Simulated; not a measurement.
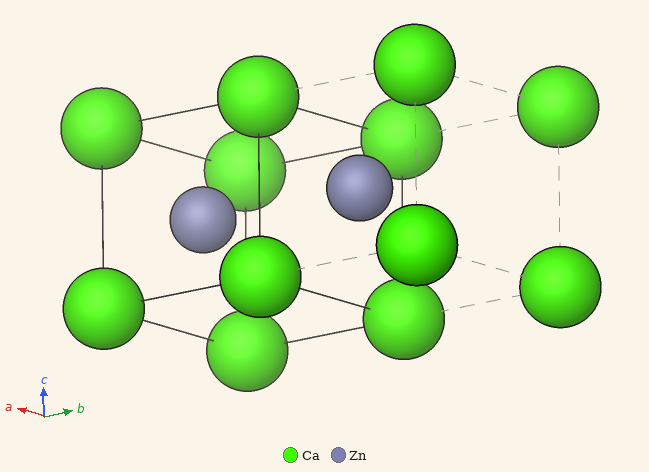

The figure gives a spheres-only picture of the atoms, viewed from a general direction. Shown are 1×2×1 repeats of the unit cell, one of them outlined in solid lines. Cell: a = 3.733 Å, b = 3.692 Å, c = 4.247 Å, α = 90.73°, β = 89.97°, γ = 119.32°.

Describe the crystal.

Formula: CaZn. The atoms as placed leave only P1. In the cell are 1 Ca, 1 Zn, which makes 1 formula unit.

The structure was taken from a structure listed in the Materials Project. The cell was then strained or its atoms displaced on purpose. An electronic-structure calculation with the program was run on it.

At this level of theory the cell isn't at rest (force components up to 1.0 eV/Å), so its distances can differ from those at equilibrium, the more so the softer the solid.

Cost: the PBEsol single point behind this (2 atoms in its input) took 94 s of wall time on one thread (processor not recorded). The program was a development build.
